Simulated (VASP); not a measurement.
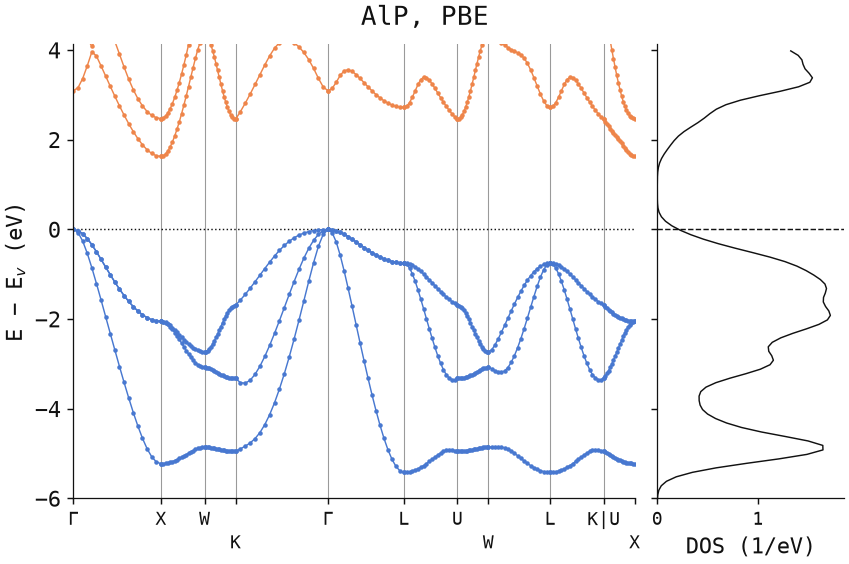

Write a caption that states what the plot shows.

Band structure and density of states of zincblende AlP, space group F-43m, 2 atoms in the primitive cell (cubic a = 5.506 Å). VASP 6.6.1; PBE, VASP PAW PBE potentials, release 64 (Al, P), no spin polarisation, no spin-orbit coupling, 10×10×10 k mesh, 450 eV cutoff. Energies are counted from the top of the valence band. The DOS curve is built from the levels of the k mesh with Gaussians 0.55 eV wide, which also blur the band edges; ripples of that width can come from the mesh.

A semiconductor. The gap along this path is 1.63 eV and indirect, from the valence-band top at Γ to the conduction-band bottom at X; the smallest direct gap is 3.09 eV, at Γ. Three bands meet at the valence-band top at Γ: it is triply degenerate (spin aside). The direct gaps are 3.47 eV at L, 3.09 eV at Γ and 4.15 eV at K.

LDA, GGA and most meta-GGA functionals understate gaps. The cell was derived from a database entry in an earlier step, so it needn't be the measured one.

The PBE band structure behind this (2 atoms in its input) took 13 s (wall time) on 2 MPI ranks of Intel Xeon Platinum 8488C (Sapphire Rapids). Launch command: `mpirun -np 2 vasp_std > vasp.out`. The host was shared with other jobs, which can slow a run.
